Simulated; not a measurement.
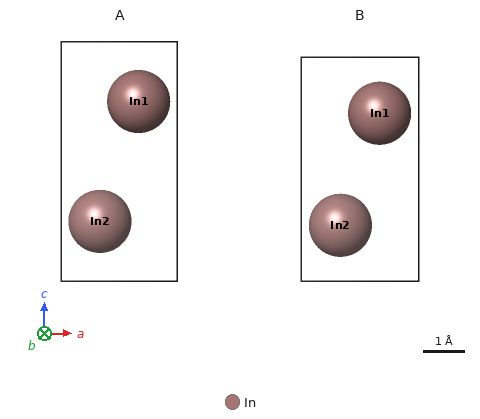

Two geometries of solid In (set up in P6_3/mmc), drawn at one scale. One is the start of a relaxation, the other its converged end. Style: spheres-only. Shown: the cell of the calculation, along the b axis.

These are results of an electronic-structure code, Kohn-Sham DFT of a periodic cell, PBE, built-in PAW, not measurements. (plane-wave cutoff 420 eV; k-point mesh 9 × 9 × 5; occupations fermi-dirac; smearing width 0.05 eV; no spin polarisation; cell and atoms relaxed; force threshold 0.01 eV/Å; at most 40 steps)

Q: Which of the two is the end point?

A: Structure A is the relaxed one. The run lets cell and atoms move. The atoms keep their places relative to the cell (all moves are under 0.005 Å). Cell: a = b 3.335 → 3.297 Å (−1.1 %), c 5.509 → 5.894 Å (+7.0 %). Volume +4.5 %. Among the contacts that change: In1–In2 3.361 → 3.508 Å, In1–In1 3.335 → 3.297 Å. The space group stays P6_3/mmc (No. 194). The energy falls by 11.9 meV per atom in 7 accepted moves (10 points after the start). All forces vanish by symmetry, so only the cell relaxes. Pressure: 1.50 GPa at the start and −0.01 GPa at the end. The line search rejected the trial steps at points 5, 8 of the run, counted from 0. The SCF was repeated once at an unchanged geometry on a basis and grid sized afresh for the cell, which shifted the energy by 0.2 meV per atom at most.

Time and hardware: the PBE cell relaxation behind this (2 atoms in its input) took 8.5 s on 2 threads of Arm Neoverse V2, with a peak memory of 0.33 GiB. Command: `dft run input.yaml --threads 2 --pin off --max-ram 5632MiB --backend cpu --events-out ev --progress --plain --runs-dir out`. The host was shared, so the time is rough. The program was a development build.
